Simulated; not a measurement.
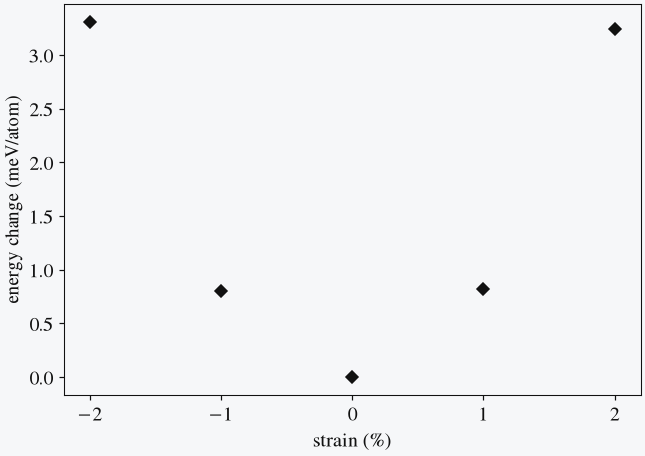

Caption: Energy change against strain for SnO₂, space group Pbcn (No. 60).

The energy rises on both sides of the starting structure, which is therefore the lowest of these points. The energy change is 3.31 meV/atom at strain −2 % and 3.24 meV/atom at 2 %; the lowest computed point is at strain 0 % (0.00 meV/atom), and no other minimum shows among the points.

Calculation: energy, stress and cell of a relaxed crystal along a series of strains, atoms and what the cell freedom names relaxed within the symmetry; plane waves with PAW datasets, Γ-centred k mesh; energies extrapolated to zero smearing. Level: LDA, no spin polarisation.

- wave cutoff: 420 eV
- k mesh: 6×6×6
- occupations: Gaussian
- smearing width: 0.02 eV
- strain kind: uniaxial along c
- cell freedom: lengths a and b free, angles held

Cell as given: a = 4.703 Å, b = 5.695 Å, c = 5.204 Å, α = 90.00°, β = 90.00°, γ = 90.00°; 12 atoms.

Wall-clock times with 12 atoms in the input: LDA single point, 13 s; LDA cell relaxation (4 runs), 2 to 2.1 min each. They ran on 2 threads of Arm Neoverse V2. The times give a sense of scale, and aren't a controlled comparison. The hosts were shared, and the program was a development build.
